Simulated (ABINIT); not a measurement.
**Geometry relaxation, with input and output: Al$_{2}$Cu (part 1 of 3)**

- system: Al$_{2}$Cu (P4/mmm, 3 atoms in the cell)
- method: Kohn-Sham DFT of a periodic cell, PBEsol, PseudoDojo NC SR PBEsol v0.4.1 standard, no spin polarisation (ABINIT 10.8.3)

The structure derives from a Materials Project entry.

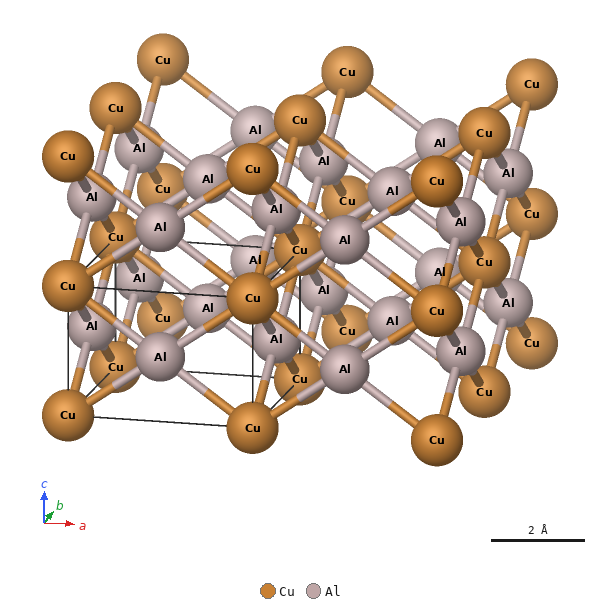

The input geometry (ball-and-stick view of the cell of the calculation, repeated 2 × 2 × 2, seen slightly off an axis). An atom can appear more than once, as a periodic image.

Summary:

| quantity | value |
| --- | --- |
| outcome | converged |
| space group (tolerance 0.01 Å) | P4/mmm (123) |
| electrons treated | 25 |
| free energy | −5281.8003 eV |
| Fermi energy | 7.603 eV |
| gap on the k-point mesh | none (metallic) |
| pressure | 0.00 GPa |
| final volume | 47.37 Å³ |
| largest force (length of the vector) at the end | under 0.001 eV/Å |
| final cell | a = 4.061 Å, b = 4.061 Å, c = 2.873 Å, α = 90.00°, β = 90.00°, γ = 90.00° |
| hardware | 1 thread of Arm Neoverse V2, 24 GiB of memory available, shared host |
| wall time | 5.5 min |
| peak memory | 0.13 GiB |

Input file:
```
# Pseudopotentials
pp_dirpath "./"
pseudos "Cu.upf, Al.upf"

# Structure
acell 4.105182 4.105182 2.891313 Angstrom
rprim
     1.0000000000     0.0000000000     0.0000000000
     0.0000000000     1.0000000000     0.0000000000
     0.0000000000     0.0000000000     1.0000000000
ntypat 2
znucl 29 13
natom 3
typat 1 2 2
xcart
     0.0000000000     0.0000000000     0.0000000000
     0.0000000000     3.8788348359     2.7318948553
     3.8788348359     0.0000000000     2.7318948553
chkprim 0
chksymtnons 0
tolsym 1.0e-6

# Plane-wave basis
ecut 46.0

# k points
kptopt 1
ngkpt 5 5 6
nshiftk 1
shiftk 0.0 0.0 0.0

# Exchange and correlation
ixc -116133

# Bands and occupations
nband 17
occopt 3
tsmear 0.05 eV

# SCF cycle
nstep 100
tolvrs 1.0e-10

# Output
iomode 3
prtwf 0
prtden 0
prteig 0
prtebands 0
enunit 1
prtvol 2

# Relaxation
ionmov 22
ntime 60
tolmxf 0.0002
optcell 2
dilatmx 1.08
ecutsm 0.5
```

Launch command:
```bash
abinit run.abi > log 2>&1
```

What the program printed:
```
.Version 10.8.3 of ABINIT
 Symmetries : space group P4/m m m (#123); Bravais tP (primitive tetrag.)
================================================================================
 Values of the parameters that define the memory need of the present run
     intxc =       0    ionmov =      22      iscf =       7    lmnmax =       6
     lnmax =       6     mgfft =      54  mpssoang =       3    mqgrid =    3001
     natom =       3  nloc_mem =       1    nspden =       1   nspinor =       1
    nsppol =       1      nsym =      16    n1xccc =    2501    ntypat =       2
    occopt =       3   xclevel =       2
       mpw =        6200          nfft =      116640          nkpt =          24
================================================================================
================================================================================

--------------------------------------------------------------------------------
------------- Echo of variables that govern the present computation ------------
--------------------------------------------------------------------------------
 -outvars: echo values of preprocessed input variables --------
            acell      7.7576696770E+00  7.7576696770E+00  5.4637897143E+00 Bohr
              amu      6.35460000E+01  2.69815390E+01
          chkprim           0
      chksymtnons           0
          dilatmx      1.08000000E+00
             ecut      4.60000000E+01 Hartree
           ecutsm      5.00000000E-01 Hartree
           enunit           1
           ionmov          22
              ixc     -116133
         kptrlatt        5    0    0      0    5    0      0    0    6
          kptrlen      3.27827383E+01
            natom           3
            nband          17
            ngfft          54      54      40
             nkpt          24
            nstep         100
             nsym          16
            ntime          60
           ntypat           2
           occopt           3
          optcell           2
           prtden           0
        prtebands           0
           prteig           0
           prtvol           2
            prtwf           0
          spgroup         123
           tolmxf      2.00000000E-04
           tolsym      1.00000000E-06
           tolvrs      1.00000000E-10
           tsmear      1.83746611E-03 Hartree
            typat      1  2  2
           xangst      0.0000000000E+00  0.0000000000E+00  0.0000000000E+00
                       0.0000000000E+00  2.0525910000E+00  1.4456565000E+00
                       2.0525910000E+00  0.0000000000E+00  1.4456565000E+00
            xcart      0.0000000000E+00  0.0000000000E+00  0.0000000000E+00
                       0.0000000000E+00  3.8788348385E+00  2.7318948571E+00
                       3.8788348385E+00  0.0000000000E+00  2.7318948571E+00
             xred      0.0000000000E+00  0.0000000000E+00  0.0000000000E+00
                       0.0000000000E+00  5.0000000000E-01  5.0000000000E-01
                       5.0000000000E-01  0.0000000000E+00  5.0000000000E-01
            znucl       29.00000   13.00000

================================================================================

 chkinp: Checking input parameters for consistency.

================================================================================
== DATASET  1 ==================================================================

--- !DatasetInfo
iteration_state: {dtset: 1, }
dimensions: {natom: 3, nkpt: 24, mband: 17, nsppol: 1, nspinor: 1, nspden: 1, mpw: 6200, }
cutoff_energies: {ecut:  46.0, pawecutdg:  -1.0, }
electrons: {nelect:   2.50000000E+01, charge:   0.00000000E+00, occopt:   3.00000000E+00, tsmear:   1.83746611E-03, }
meta: {optdriver: 0, ionmov: 22, optcell: 2, iscf: 7, paral_kgb: 0, }
...

 Real(R)+Recip(G) space primitive vectors, cartesian coordinates (Bohr,Bohr^-1):
 R(1)=  7.7576697  0.0000000  0.0000000  G(1)=  0.1289047  0.0000000  0.0000000
 R(2)=  0.0000000  7.7576697  0.0000000  G(2)=  0.0000000  0.1289047  0.0000000
 R(3)=  0.0000000  0.0000000  5.4637897  G(3)=  0.0000000  0.0000000  0.1830231
 Unit cell volume ucvol=  3.2881873E+02 bohr^3
 Angles (23,13,12)=  9.00000000E+01  9.00000000E+01  9.00000000E+01 degrees

 getcut: wavevector=  0.0000  0.0000  0.0000  ngfft=  54  54  40
         ecut(hartree)=     53.654   => boxcut(ratio)=   2.11103

--- Pseudopotential description ------------------------------------------------
- pspini: atom type   1  psp file is ./Cu.upf
12 -116133 2 -1 1492                          pspcod,pspxc,lmax,lloc,mmax
     nproj     2     2     2

- pspini: atom type   2  psp file is ./Al.upf
12 -116133 2 -1 1876                          pspcod,pspxc,lmax,lloc,mmax
     nproj     2     2     2

   5.75126967E+02                                ecore*ucvol(ha*bohr**3)
--------------------------------------------------------------------------------

================================================================================

=== [ionmov=22] Limited-memory Broyden-Fletcher-Goldfarb-Shanno method
================================================================================

--- Iteration: ( 1/60) Internal Cycle: (1/1)
--------------------------------------------------------------------------------

---SELF-CONSISTENT-FIELD CONVERGENCE--------------------------------------------

--- !BeginCycle
iteration_state: {dtset: 1, itime: 1, icycle: 1, }
solver: {iscf: 7, nstep: 100, nline: 4, wfoptalg: 0, }
tolerances: {tolvrs: 1.00E-10, }
...

     iter   Etot(hartree)      deltaE(h)  residm     vres2
 ETOT  1  -187.51294473219    -1.875E+02 2.413E-01 3.621E+04
 ETOT  2  -187.13937647088     3.736E-01 2.785E-01 6.767E+04
 ETOT  3  -192.60114005364    -5.462E+00 6.951E-02 1.493E+04
 ETOT  4  -193.43884523176    -8.377E-01 3.758E-02 6.331E+03
 ETOT  5  -193.86555101838    -4.267E-01 1.235E-02 2.142E+03
 ETOT  6  -193.87298462771    -7.434E-03 5.450E-03 2.081E+03
 ETOT  7  -193.87687803933    -3.893E-03 6.281E-03 2.047E+03
 ETOT  8  -193.98145452769    -1.046E-01 1.683E-02 9.248E+02
 ETOT  9  -194.10065493599    -1.192E-01 4.449E-03 1.161E+01
 ETOT 10  -194.09964733834     1.008E-03 2.516E-03 2.143E+01
 ETOT 11  -194.10180456977    -2.157E-03 2.447E-03 3.371E+00
 ETOT 12  -194.10199460751    -1.900E-04 6.434E-04 1.559E+00
 ETOT 13  -194.10181473595     1.799E-04 4.108E-04 3.321E+00
 ETOT 14  -194.10206035554    -2.456E-04 7.770E-04 6.054E-01
 ETOT 15  -194.10212917693    -6.882E-05 1.026E-04 1.201E-03
 ETOT 16  -194.10212933464    -1.577E-07 1.294E-03 2.871E-05
 ETOT 17  -194.10212933722    -2.585E-09 7.894E-05 1.323E-05
 ETOT 18  -194.10212934043    -3.204E-09 8.659E-04 3.018E-07
 ETOT 19  -194.10212934043    -8.953E-12 3.484E-05 6.490E-09
 ETOT 20  -194.10212934044    -5.997E-12 3.478E-04 3.555E-11

 At SCF step   20       vres2   =  3.56E-11 < tolvrs=  1.00E-10 =>converged.

 Cartesian components of stress tensor (hartree/bohr^3)
  sigma(1 1)=  1.01046067E-04  sigma(3 2)=  0.00000000E+00
  sigma(2 2)=  1.01046067E-04  sigma(3 1)=  0.00000000E+00
  sigma(3 3)=  7.55673749E-05  sigma(2 1)=  0.00000000E+00

--- !ResultsGS
iteration_state: {dtset: 1, itime: 1, icycle: 1, }
comment   : Summary of ground state results
lattice_vectors:
- [  7.7576697,   0.0000000,   0.0000000, ]
- [  0.0000000,   7.7576697,   0.0000000, ]
- [  0.0000000,   0.0000000,   5.4637897, ]
lattice_lengths: [   7.75767,    7.75767,    5.46379, ]
lattice_angles: [ 90.000,  90.000,  90.000, ] # degrees, (23, 13, 12)
lattice_volume:   3.2881873E+02
convergence: {deltae: -5.997E-12, res2:  3.555E-11, residm:  3.478E-04, diffor: null, }
etotal    :  -1.94102129E+02
entropy   :   0.00000000E+00
fermie    :   2.68272667E-01
cartesian_stress_tensor: # hartree/bohr^3
- [  1.01046067E-04,   0.00000000E+00,   0.00000000E+00, ]
- [  0.00000000E+00,   1.01046067E-04,   0.00000000E+00, ]
- [  0.00000000E+00,   0.00000000E+00,   7.55673749E-05, ]
pressure_GPa:  -2.7230E+00
xred      :
- [  0.0000E+00,   0.0000E+00,   0.0000E+00, Cu]
- [  0.0000E+00,   5.0000E-01,   5.0000E-01, Al]
- [  5.0000E-01,   0.0000E+00,   5.0000E-01, Al]
cartesian_forces: # hartree/bohr
- [ -0.00000000E+00,  -0.00000000E+00,  -0.00000000E+00, ]
- [ -0.00000000E+00,  -0.00000000E+00,  -0.00000000E+00, ]
- [ -0.00000000E+00,  -0.00000000E+00,  -0.00000000E+00, ]
force_length_stats: {min:   0.00000000E+00, max:   0.00000000E+00, mean:   0.00000000E+00, }
...

 Integrated electronic density in atomic spheres:
 ------------------------------------------------
 Atom  Sphere_radius  Integrated_density
    1        2.00000         17.39518777
    2        2.00000          0.87205551
    3        2.00000          0.87205551

---OUTPUT-----------------------------------------------------------------------

 Cartesian coordinates (xcart) [bohr]
  0.00000000000000E+00  0.00000000000000E+00  0.00000000000000E+00
  0.00000000000000E+00  3.87883483850318E+00  2.73189485713840E+00
  3.87883483850318E+00  0.00000000000000E+00  2.73189485713840E+00
 Reduced coordinates (xred)
  0.00000000000000E+00  0.00000000000000E+00  0.00000000000000E+00
  0.00000000000000E+00  5.00000000000000E-01  5.00000000000000E-01
  5.00000000000000E-01  0.00000000000000E+00  5.00000000000000E-01
 Cartesian forces (fcart) [Ha/bohr]; max,rms= 0.00000E+00 0.00000E+00 (free atoms)
 -0.00000000000000E+00 -0.00000000000000E+00 -0.00000000000000E+00
 -0.00000000000000E+00 -0.00000000000000E+00 -0.00000000000000E+00
 -0.00000000000000E+00 -0.00000000000000E+00 -0.00000000000000E+00
 Gradient of E wrt nuclear positions in reduced coordinates (gred)
  0.00000000000000E+00  0.00000000000000E+00  0.00000000000000E+00
  0.00000000000000E+00  0.00000000000000E+00  0.00000000000000E+00
  0.00000000000000E+00  0.00000000000000E+00  0.00000000000000E+00
 Scale of Primitive Cell (acell) [bohr]
  7.75766967700636E+00  7.75766967700636E+00  5.46378971427681E+00
 Real space primitive translations (rprimd) [bohr]
  7.75766967700636E+00  0.00000000000000E+00  0.00000000000000E+00
  0.00000000000000E+00  7.75766967700636E+00  0.00000000000000E+00
  0.00000000000000E+00  0.00000000000000E+00  5.46378971427681E+00
 Unitary Cell Volume (ucvol) [Bohr^3]=  3.28818726401676E+02
 Angles (23,13,12)= [degrees]
  9.00000000000000E+01  9.00000000000000E+01  9.00000000000000E+01
 Lengths [Bohr]
  7.75766967700636E+00  7.75766967700636E+00  5.46378971427681E+00
 Stress tensor in cartesian coordinates (strten) [Ha/bohr^3]
  1.01046067145174E-04  0.00000000000000E+00  0.00000000000000E+00
  0.00000000000000E+00  1.01046067145174E-04  0.00000000000000E+00
  0.00000000000000E+00  0.00000000000000E+00  7.55673749276301E-05
 Total energy (etotal) [Ha]= -1.94102129340441E+02

--- Iteration: ( 2/60) Internal Cycle: (1/1)
--------------------------------------------------------------------------------

---SELF-CONSISTENT-FIELD CONVERGENCE--------------------------------------------

--- !BeginCycle
iteration_state: {dtset: 1, itime: 2, icycle: 1, }
solver: {iscf: 7, nstep: 100, nline: 4, wfoptalg: 0, }
tolerances: {tolvrs: 1.00E-10, }
...

     iter   Etot(hartree)      deltaE(h)  residm     vres2
 ETOT  1  -194.04531628106    -1.940E+02 3.562E-02 5.247E+02
 ETOT  2  -193.60987162080     4.354E-01 3.789E-04 3.139E+03
 ETOT  3  -194.09054140493    -4.807E-01 5.432E-03 8.052E+01
 ETOT  4  -194.10215176494    -1.161E-02 9.293E-05 2.350E+00
 ETOT  5  -194.10234128315    -1.895E-04 5.182E-05 5.823E-02
 ETOT  6  -194.10234384980    -2.567E-06 1.147E-05 5.718E-02
 ETOT  7  -194.10235089790    -7.048E-06 1.527E-05 9.528E-04
 ETOT  8  -194.10235099655    -9.866E-08 5.680E-06 1.646E-05
 ETOT  9  -194.10235099796    -1.409E-09 1.197E-05 2.356E-07
 ETOT 10  -194.10235099802    -5.502E-11 4.542E-06 2.448E-10
 ETOT 11  -194.10235099800     1.432E-11 9.349E-06 9.302E-12

 At SCF step   11       vres2   =  9.30E-12 < tolvrs=  1.00E-10 =>converged.

 Cartesian components of stress tensor (hartree/bohr^3)
  sigma(1 1)=  7.39474212E-05  sigma(3 2)=  0.00000000E+00
  sigma(2 2)=  7.39474212E-05  sigma(3 1)=  0.00000000E+00
  sigma(3 3)=  5.18812286E-05  sigma(2 1)=  0.00000000E+00

--- !ResultsGS
iteration_state: {dtset: 1, itime: 2, icycle: 1, }
comment   : Summary of ground state results
lattice_vectors:
- [  7.7341532,   0.0000000,   0.0000000, ]
- [  0.0000000,   7.7341532,   0.0000000, ]
- [  0.0000000,   0.0000000,   5.4514032, ]
lattice_lengths: [   7.73415,    7.73415,    5.45140, ]
lattice_angles: [ 90.000,  90.000,  90.000, ] # degrees, (23, 13, 12)
lattice_volume:   3.2608727E+02
convergence: {deltae:  1.432E-11, res2:  9.302E-12, residm:  9.349E-06, diffor: null, }
etotal    :  -1.94102351E+02
entropy   :   0.00000000E+00
fermie    :   2.71484758E-01
cartesian_stress_tensor: # hartree/bohr^3
- [  7.39474212E-05,   0.00000000E+00,   0.00000000E+00, ]
- [  0.00000000E+00,   7.39474212E-05,   0.00000000E+00, ]
- [  0.00000000E+00,   0.00000000E+00,   5.18812286E-05, ]
pressure_GPa:  -1.9592E+00
xred      :
- [  0.0000E+00,   0.0000E+00,   0.0000E+00, Cu]
- [  0.0000E+00,   5.0000E-01,   5.0000E-01, Al]
- [  5.0000E-01,   0.0000E+00,   5.0000E-01, Al]
cartesian_forces: # hartree/bohr
- [ -0.00000000E+00,  -0.00000000E+00,  -0.00000000E+00, ]
- [ -0.00000000E+00,  -0.00000000E+00,  -0.00000000E+00, ]
- [ -0.00000000E+00,  -0.00000000E+00,  -0.00000000E+00, ]
force_length_stats: {min:   0.00000000E+00, max:   0.00000000E+00, mean:   0.00000000E+00, }
...
```
